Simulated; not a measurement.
## Field-gradient calculation, with input and output: HfC

HfC (2 atoms in the cell), computed with DFT, PBE, PAW with the program's default frozen-core files, scalar-relativistic, no spin polarisation.

The structure derives from an entry of the Crystallography Open Database. It belongs to a series of runs on one base structure; here: equal xy, yz and zx shear strains of +2 %, PAW files. Figures and captions count atoms from 1; the log counts them from 0 in places.

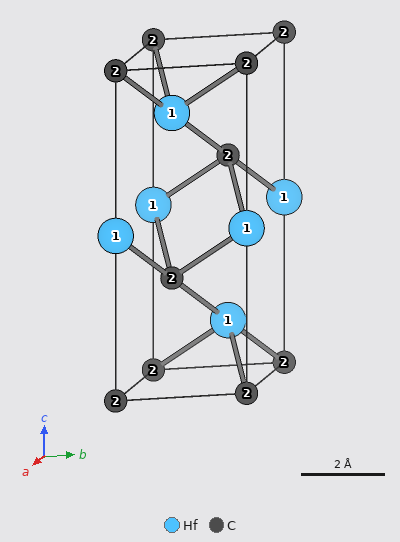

**Figure 1.** The input geometry (ball-and-stick view of the cell 3 times as large as that of the calculation, set on its symmetry axes, seen slightly off an axis; atoms are numbered from 1 in the order of the input).

### Key numbers

```csv
quantity,value
outcome,converged
space group (tolerance 0.01 Å),R-3m (166)
electrons treated,30
free energy,−15974.1263 eV
Fermi energy,20.128 eV
pressure,0.28 GPa
field gradient V_zz (10²¹ V/m²),"Hf −0.54, C −0.0384"
largest force (length of the vector),under 0.001 eV/Å
hardware,"1 thread of Intel Xeon (Sapphire Rapids), 64 GiB of memory available, shared host"
wall time,13 s
peak memory,0.52 GiB
```

### Notes

Warnings of the run: the field gradients leave out spin–orbit coupling. Spin–orbit coupling is left out, which matters for Hf.

### The input
```yaml
crystal:
  lattice:
    - [0.0465, 2.34825, 2.34825]
    - [2.34825, 0.0465, 2.34825]
    - [2.34825, 2.34825, 0.0465]
  atoms:
    - { symbol: Hf, position: [0.5, 0.5, 0.5] }
    - { symbol: C, position: [0.0, 0.0, 0.0] }
kpoints:
  mp_grid: { grid: [15, 15, 15] }
scf:
  occupations: { method: fermi_dirac, width: 0.05 }
hamiltonian:
  xc: pbe
  pseudopotentials: { kind: paw }
output:
  forces: true
  stress: true
  eigenvalues: true
  efg: { contact_densities: true }
  write_density: true
  write_potential: true
  elf: true
  volumetric_format: npy
```

Launch command:
```bash
dft run input.yaml --threads 1 --pin off --max-ram 3072MiB --backend cpu --events-out ev --progress --plain --runs-dir out
```

### What the program printed
```
Hf: output.efg is read without spin–orbit coupling, which moves field gradients at and beside such atoms by some per cent and up to a factor of two; PAW files take it under magnetization.noncollinear and magnetization.spin_orbit
Engine: dft, x86_64-unknown-linux-gnu
Pseudopotentials: kind: paw
Pseudopotential: Hf, paw, valence charge 26, recommended cutoff 420 eV (normal), Hf.paw
Pseudopotential: C, paw, valence charge 4, recommended cutoff 420 eV (normal), C.paw
Functional definition: PBE
  parameter kappa = 0.804
  parameter beta = 0.06672455060314922
  exchange = pbe_x(kappa = kappa, mu = beta*pi^2/3)
  correlation = pbe_c(beta = beta)
Crystal: 2 atoms, lattice volume = 25.129 Å³
Basis set: ecut = 420 eV, 531 PW (Γ), exchange–correlation on 48×48×48 points (8 copies of the dense FFT grid, shifted against one another)
Bands: 19, of which v1, the nominal top of the filled ones, is band 15 counted from 1 (14 counted from 0)
Symmetry: 12 space group operations
Space group: R-3m (ITA 166), of the structure as read, at distance tolerance 2.9e-5 Å
k-points: 344 of 3375
Non-local potential: Hf, projectors of the file, l = 0: 3, l = 1: 2, l = 2: 2, l = 3: 3
Non-local potential: C, projectors of the file, l = 0: 2, l = 1: 2, l = 2: 1
PAW form: soft (Blöchl's): semilocal exchange-correlation on the pseudo side does not see the compensation charge
PAW one-centre angular grid: Hf, 590 points (default); XC on 64 Gauss nodes
PAW one-centre angular grid: C, 110 points (default); XC on 64 Gauss nodes
Initial density: superposition of atomic densities (neutral atoms: chi_scale 0, normalization atom), corrected by the library's trained network
Initial wavefunctions: pseudopotential atomic-orbital guess
Functional: x = pbe(κ = 0.804, μ = 0.2195149727645171), c = pbe(β = 0.06672455060314922)
SCF iter   1: F=—  HF=-15974.126523 eV  |F-HF|=—  |Δ(HF+E_count)|=         —  Δρ=1.74e-3  dr2=6.96e-4  ethr=1.77e-3  ⟨swp⟩=5.0  Hψ=26874  notcnv=0
preconditioner: auto → Kerker (q_TF=auto, 2.810 Å⁻¹)  [metal: Δε(μ)=0.016 eV  Ē_g=18.150 eV  σ=0.050 eV  W_gap=0.08  n_scr=14 (ndim 8)  ℏωp=39.2 eV  f_vac=0.000  D(μ)=0.32/eV (n_scr^D=0)]
SCF iter   2: F=—  HF=-15974.126319 eV  |F-HF|=—  |Δ(HF+E_count)|=   2.04e-4  Δρ=8.81e-4  dr2=1.18e-4  ethr=2.32e-6  ⟨swp⟩=2.2  Hψ=13516  notcnv=0
SCF iter   3: F=—  HF=-15974.126331 eV  |F-HF|=—  |Δ(HF+E_count)|=   1.19e-5  Δρ=3.54e-4  dr2=1.72e-5  ethr=3.94e-7  ⟨swp⟩=2.0  Hψ=10813  notcnv=0
SCF iter   4: F=—  HF=-15974.126326 eV  |F-HF|=—  |Δ(HF+E_count)|=   4.56e-6  Δρ=1.56e-4  dr2=4.50e-6  ethr=5.72e-8  ⟨swp⟩=2.6  Hψ=12797  notcnv=0
SCF iter   5: F=—  HF=-15974.126325 eV  |F-HF|=—  |Δ(HF+E_count)|=   1.14e-6  Δρ=4.41e-5  dr2=3.07e-7  ethr=1.50e-8  ⟨swp⟩=2.1  Hψ=11356  notcnv=0
SCF iter   6: F=—  HF=-15974.126325 eV  |F-HF|=—  |Δ(HF+E_count)|=   6.70e-8  Δρ=8.87e-6  dr2=1.33e-8  ethr=3.33e-10  ⟨swp⟩=10.8  Hψ=53872  notcnv=0
SCF iter   7: F=-15974.126325 eV  HF=-15974.126325 eV  |F-HF|=8.31e-9  |Δ(HF+E_count)|=   2.28e-8  Δρ=2.99e-6  dr2=1.59e-9  ethr=4.44e-11  ⟨swp⟩=9.0  Hψ=44261  notcnv=0
SCF 1 converged in 7 iterations: F = -15974.126325 eV  dr2 = 1.59e-9
  greatest PAW one-centre occupation: 0.998 electrons in one spin orbital (limit 2), on the Hf atom at site 0 (counted from 0), in its partial waves of l = 0
```

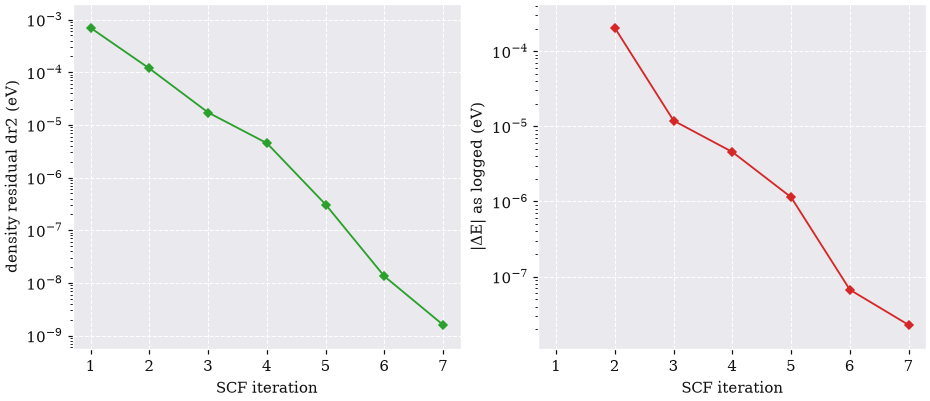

**Figure 2.** Convergence of the self-consistent field: density residual dr2 and size of the energy change against the SCF iteration. The residual falls at every step.

```
SCF converged after 7 iterations
Free energy (F): -15974.126325 eV
Harris-Foulkes:  -15974.126325 eV  (|F-HF|=8.31e-9)
Internal energy: -15974.123713 eV  (E = F + TS)
E sigma→0 (E₀):  -15974.125019 eV
Entropy (-TS):   -0.002611 eV (-1.306 meV/atom)
Fermi energy:    20.128039 eV
--- Per-component energies (eV) ---
  E_band       = 111.929613
  E_kinetic    = 511.427614
  E_local      = -4986.798610  (includes V_loc(G=0)·N_el)
  E_nonlocal   = -1216.948977
  E_hartree    = 2357.509521
  E_xc         = -348.960277
  E_vxc        = -327.005673  (∫ρ·V_xc dr)
  E_paw        = -7026.701881  (= ΣΔE_a)
  E_vpaw       = 1416.236571  (= ΣTr[D̂ρ^β])
  E_aug_tail   = 0.000005  (compensation charges beyond the density's cutoff)
  E_ewald      = -5263.651109
  E_smearing   = -0.002611  (= −TS)
  E_closure    = -0.000000  (closes the sum)
  Σ components = -15974.126325   (vs F -15974.126325, Δ=0.00e0)
--- Forces (eV/Å), atoms counted from 1 ---
  atom   1  Hf     0.00000000     0.00000000     0.00000000
  atom   2  C     -0.00000000     0.00000000     0.00000000
  max |Σ_I F_I| component: 3.68e-29 eV/Å
--- Stress (GPa, compression-positive) ---
        0.278281      -3.466104      -3.466104
       -3.466104       0.278281      -3.466104
       -3.466104      -3.466104       0.278281
  P = ⅓ Tr σ = 0.2783 GPa (2.783 kbar)
--- PAW observables at the nuclei: V_zz in 10²¹ V/m², potentials from the cell's mean, atoms counted from 1 ---
  atom   1  Hf V_zz =    -0.544446   η = 0.0000   by run symmetry: allowed
            electrostatic potential = -14184.637032 V   contact ρ = 7528570.871199 e/Å³
  atom   2  C  V_zz =    -0.038439   η = 0.0000   by run symmetry: allowed
            electrostatic potential = -427.571108 V   contact ρ = 869.120147 e/Å³
--- Band table (eV; the first three rows and the last of 344) ---
  k-point 0: bands = ["-40.9932", "-9.4632", "-9.4390", "-9.4390", "7.8027", "9.0420", "9.0505", "9.0551", "9.0551", "9.1334", "9.1338", "9.1338", "21.0425", "21.2065", "21.2481", "21.2481", "21.6292", "21.6292", "23.5130"]
  k-point 1: bands = ["-40.9913", "-9.4766", "-9.4603", "-9.4426", "7.9124", "9.0442", "9.0528", "9.0576", "9.0576", "9.1308", "9.1314", "9.1339", "20.4041", "20.4626", "20.6945", "21.5201", "21.8378", "22.1133", "24.0723"]
  k-point 2: bands = ["-40.9862", "-9.5632", "-9.4708", "-9.4529", "8.2249", "9.0498", "9.0603", "9.0650", "9.0712", "9.1235", "9.1247", "9.1342", "19.2729", "19.5806", "19.8288", "21.8951", "22.2109", "22.5118", "25.2476"]
  k-point 343: bands = ["-40.9568", "-10.0892", "-9.5199", "-9.5011", "8.9544", "9.0800", "9.0818", "9.0862", "9.1212", "9.1226", "9.1326", "11.4960", "14.0520", "17.3249", "17.3480", "24.9588", "25.2127", "25.6264", "27.4049"]
```

### File rho_z.tsv
```
# z_ang	rho[e/angstrom^3]
# format = dft-planar-average/11
# lattice	0.046500000	2.348250000	2.348250000
# lattice	2.348250000	0.046500000	2.348250000
# lattice	2.348250000	2.348250000	0.046500000
# sites	2
# site	72	2.371500000	2.371500000	2.371500000
# site	6	0.000000000	0.000000000	0.000000000
0.000000	4.904897e-1
0.138386	4.874717e-1
0.276771	4.798580e-1
0.415157	4.746813e-1
0.553542	4.896600e-1
0.691928	5.552392e-1
0.830313	7.101249e-1
0.968699	9.881650e-1
1.107084	1.396868e0
1.245470	1.895921e0
1.383855	2.391928e0
1.522241	2.761656e0
1.660626	2.898901e0
1.799012	2.761656e0
1.937397	2.391928e0
2.075783	1.895921e0
2.214168	1.396868e0
2.352554	9.881650e-1
2.490939	7.101249e-1
2.629325	5.552392e-1
2.767710	4.896600e-1
2.906096	4.746813e-1
3.044481	4.798580e-1
3.182867	4.874717e-1
```

### File v_z.tsv
```
# z_ang	v_es[eV]	v_tot[eV]
# format = dft-planar-average/11
# xc	pbe
# density_cutoff_ev	1680
# datasets	Hf=:simpson_from_first_knot:soft	C=:simpson_from_first_knot:soft
# lattice	0.046500000	2.348250000	2.348250000
# lattice	2.348250000	0.046500000	2.348250000
# lattice	2.348250000	2.348250000	0.046500000
# sites	2
# site	72	2.371500000	2.371500000	2.371500000
# site	6	0.000000000	0.000000000	0.000000000
0.000000	1.245870e1	5.716622e-1
0.138386	1.268184e1	8.361642e-1
0.276771	1.322863e1	1.454749e0
0.415157	1.382417e1	2.071381e0
0.553542	1.413536e1	2.319341e0
0.691928	1.388976e1	1.923096e0
0.830313	1.299753e1	8.071426e-1
0.968699	1.167999e1	-8.025043e-1
1.107084	1.036478e1	-2.498915e0
1.245470	9.300081e0	-4.010827e0
1.383855	8.557318e0	-5.173124e0
1.522241	8.129430e0	-5.896067e0
1.660626	7.990836e0	-6.141296e0
1.799012	8.129430e0	-5.896067e0
1.937397	8.557318e0	-5.173124e0
2.075783	9.300081e0	-4.010827e0
2.214168	1.036478e1	-2.498915e0
2.352554	1.167999e1	-8.025043e-1
2.490939	1.299753e1	8.071426e-1
2.629325	1.388976e1	1.923096e0
2.767710	1.413536e1	2.319341e0
2.906096	1.382417e1	2.071381e0
3.044481	1.322863e1	1.454749e0
3.182867	1.268184e1	8.361642e-1
```

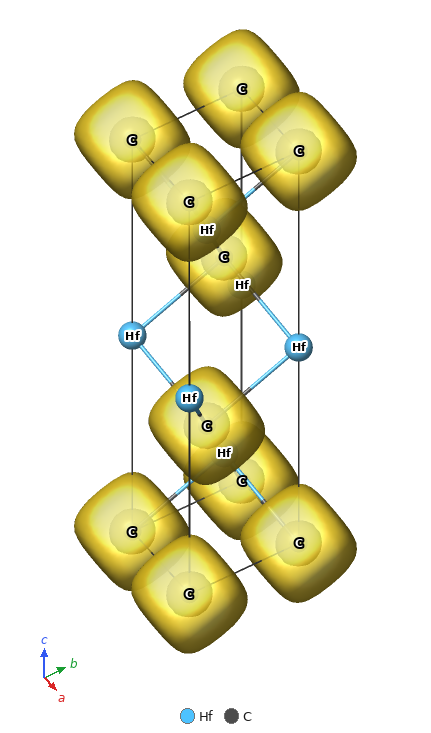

**Figure 3.** Isosurface of the ELF at 0.6 (yellow), seen at an oblique angle. Only the valence region is drawn (cores and ρ < 0.01 e/Å³ removed). Sticks mark near contacts. The outline is the cell set on symmetry axes. Profiles from the grid: Hf–C (2.33 Å): the ELF is about 0.25 at the midpoint; no shared pair; the contact is polar. The plotted fields are those of the smooth pseudo-waves, so they aren't physical inside the PAW spheres.

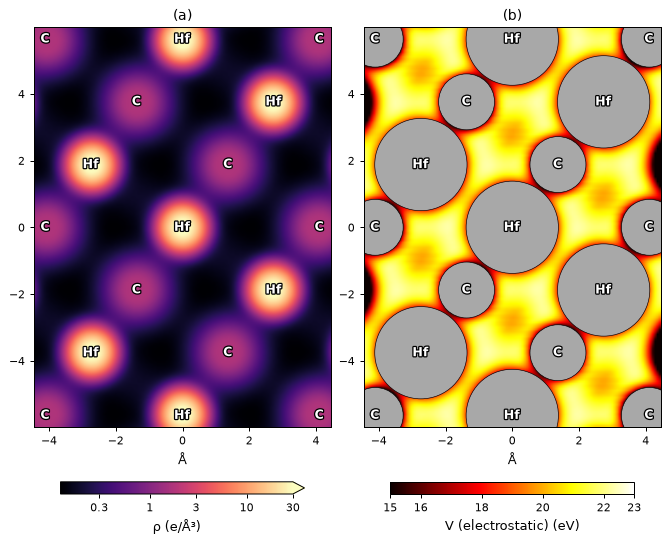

**Figure 4.** (a) valence electron density; (b) electrostatic potential (local pseudopotential plus Hartree) felt by an electron on the (110) plane of the conventional cell. Grey discs, where drawn, cover atomic cores. The section cuts through Hf and C sites. Hf–C (2.33 Å): ρ is about 0.49 e/Å³ halfway. Away from the nuclei the density in this plane falls to 0.12 e/Å³ at its lowest. Outside the cores the potential energy rises away from the atoms and is highest about 2.0 Å from the nearest atoms; outside the discs it spans about 7 eV, and its zero is arbitrary.
